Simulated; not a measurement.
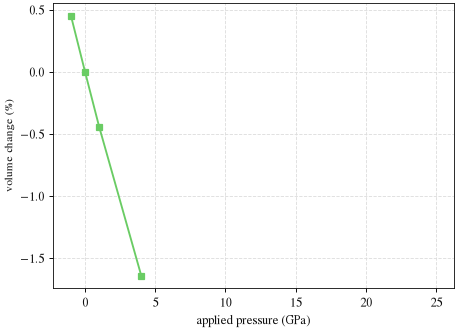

The picture above shows the volume change against applied pressure for Ti₂O₃, space group R-3c (No. 167).

Cell as given: a = 5.464 Å, b = 5.464 Å, c = 5.464 Å, α = 54.92°, β = 54.92°, γ = 54.92°; 10 atoms.

Calculation: volume, enthalpy and cell of a crystal along a series of hydrostatic pressures at zero temperature, keeping its symmetry; changes are against the given cell; the k mesh follows the cell and the gap; plane waves with PAW datasets, Γ-centred k mesh. Level: PBEsol, no spin polarisation.

| setting | value |
| --- | --- |
| wave cutoff | 420 eV |
| occupations | Gaussian |
| k mesh at zero pressure | 12×12×12 |
| smearing width at zero pressure | 0.1 eV |

The points at applied pressure 12 GPa and 25 GPa are left out of the plot. What values does the calculation give there?

```json
{"applied pressure (GPa)": "12", "volume change (%)": "-4.53"}
{"applied pressure (GPa)": "25", "volume change (%)": "-8.46"}
```

Note: no spin polarisation, a magnetic state may lie lower.

Run times: 6 timed runs behind this (inputs of 10 atoms) took 2 to 5.1 min of wall time each (median 2.4 min), on 2 threads of Intel Xeon Platinum 8488C (Sapphire Rapids). For example: PBEsol cell relaxation, 5.1 min. The hosts were shared, and the program was a development build.
